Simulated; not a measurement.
**BaMoO3 (Pm-3m): projected density of states in Python**

The task is a projected density of states, for BaMoO3 (Pm-3m).

Program: an electronic-structure code through its Python package. Level of theory: DFT LDA, plane waves, PAW. These are calculated values, not measurements.

**1. Starting point**

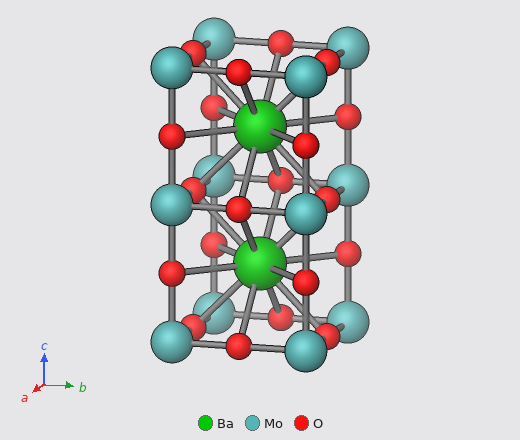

The structure that the script starts from, seen slightly off an axis (barium green, molybdenum teal, oxygen red). 1×1×2 cells are drawn. Atoms on cell faces are repeated.

The script holds or builds the structure itself.

**2. Script**

File bamoo3.py:

```python
'''Projected density of states of BaMoO3.'''

from collections import Counter
import json

import dft as az
import matplotlib.pyplot as plt
import numpy as np

OCCUPATIONS = 'fermi_dirac'
FUNCTIONAL = 'LDA'
EXTRA_BANDS = 16


def main() -> None:
    crystal = (
        az.Lattice.of([4.048399, 0.0, 0.0], [0.0, 4.048399, 0.0], [0.0, 0.0, 4.048399])
        .atom('Ba', [0.5, 0.5, 0.5])
        .atom('Mo', [0.0, 0.0, 0.0])
        .atom('O', [0.0, 0.5, 0.0])
        .atom('O', [0.0, 0.0, 0.5])
        .atom('O', [0.5, 0.0, 0.0])
    )

    job = (
        crystal.calculation()
        .occupations(OCCUPATIONS)
        .basis(38 * az.Ry)
        .kpoints(5)
        .functional(FUNCTIONAL)
        .scf(extra_bands=EXTRA_BANDS)
        .density_of_states(projected=True, energy_step=0.05)
    )
    result = job.run(events_out='events.ndjson')
    data = result.report
    with open('events.ndjson') as stream:
        kinds = Counter(json.loads(line)['event'] for line in stream)
    print('events:', {kind: kinds[kind] for kind in ('scf_iter', 'scf_done', 'notice', 'finished')})

    dos = result.density_of_states()
    energy = np.asarray(dos.energies_ev) - dos.fermi_ev
    curves = {}
    for site in result.projected_density_of_states().sites:
        for shell in site.shells:
            weight = sum(np.sum(curve.g_bin_mean_per_ev, axis=0) for curve in shell.curves)
            name = f'{site.species} {shell.label}'
            curves[name] = curves.get(name, 0) + weight

    window = (energy > -6) & (energy < 6)
    fig, ax = plt.subplots(figsize=(5.5, 3.5))
    for name, g in curves.items():
        if g[window].max() > 0.05:
            ax.plot(energy[window], g[window], label=name, lw=1)
            print(f'{name:8s} peak {g[window].max():7.3f} states/eV at {energy[window][g[window].argmax()]:6.2f} eV')
    ax.set(xlabel='E - E_F (eV)', ylabel='states/eV')
    ax.legend(fontsize=7)
    fig.tight_layout()
    fig.savefig('pdos.png', dpi=100)


if __name__ == '__main__':
    main()
```

**3. Launch**

Started as:

```bash
> python bamoo3.py
```

Log:

```text
events: {'scf_iter': 6, 'scf_done': 1, 'notice': 2, 'finished': 1}
Ba 6S    peak   0.633 states/eV at   4.89 eV
Ba 5P    peak   0.766 states/eV at  -5.81 eV
Mo 5S    peak   0.400 states/eV at   5.19 eV
Mo 4P    peak   0.064 states/eV at  -5.96 eV
Mo 4D    peak   4.283 states/eV at   0.64 eV
O 2S     peak   0.260 states/eV at   4.94 eV
O 2P     peak  11.704 states/eV at  -3.76 eV
```

Run time: 3.1 s. Hardware: 1 thread of Intel Xeon 6975P-C (Granite Rapids), shared host; peak memory 0.45 GiB.

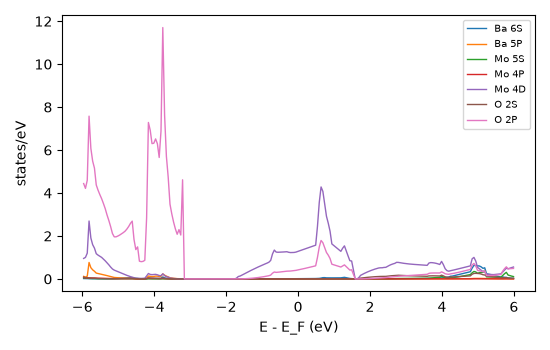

pdos.png, as the script drew it.

**4. The run's own record**

The report of the run holds:

```csv
item,value
SCF cycles in all,6
k-points solved,10
plane waves,1791
bands,37
valence electrons,42
free energy (eV),-12293.56385
Fermi level (eV),13.669
"lowest empty less highest filled level on the mesh, by band count (eV)",-3.252
```

**5. Density of states**

From dos.tsv among the run's results, states per cell in windows of 2 eV from the Fermi level (on a coarse mesh the curve is spiky, and it ends where the bands solved end):

```
from  to  states
 -10  -8    0.00
  -8  -6    5.45
  -6  -4    8.41
  -4  -2    4.14
  -2   0    1.76
   0   2    4.35
   2   4    2.91
   4   6    7.49
   6   8    7.28
```

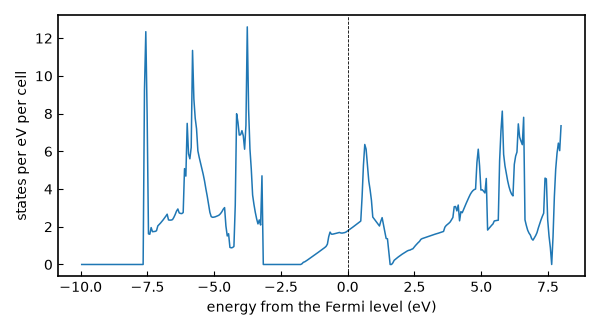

Density of states.

**6. What came out**

| quantity | value |
| --- | --- |
| free energy | -12293.5638 eV (-2458.7128 eV/atom) |
| gap on the mesh | none |

Filled and empty levels meet on the mesh: no gap at this level. The run is spin-unpolarised. For a metal this k-point mesh is coarse: on a finer one energies can move by several to tens of meV an atom and pressures by half a GPa or more, differences at one mesh by less. The empty d shell of the heavier alkali and alkaline-earth atoms, which makes much of a conduction band, may have no channel. This cell is a computed structure, which may not be the phase found in nature. Curves are summed over the cell's atoms. Only shells that the potentials hold have channels, so projections don't add up to the total, least of all where a shell is missing (p of most metals); heights and places of peaks move with the mesh. The computed bands are complete only to about 8.5 eV above the Fermi level; beyond that the density of states is undercounted.
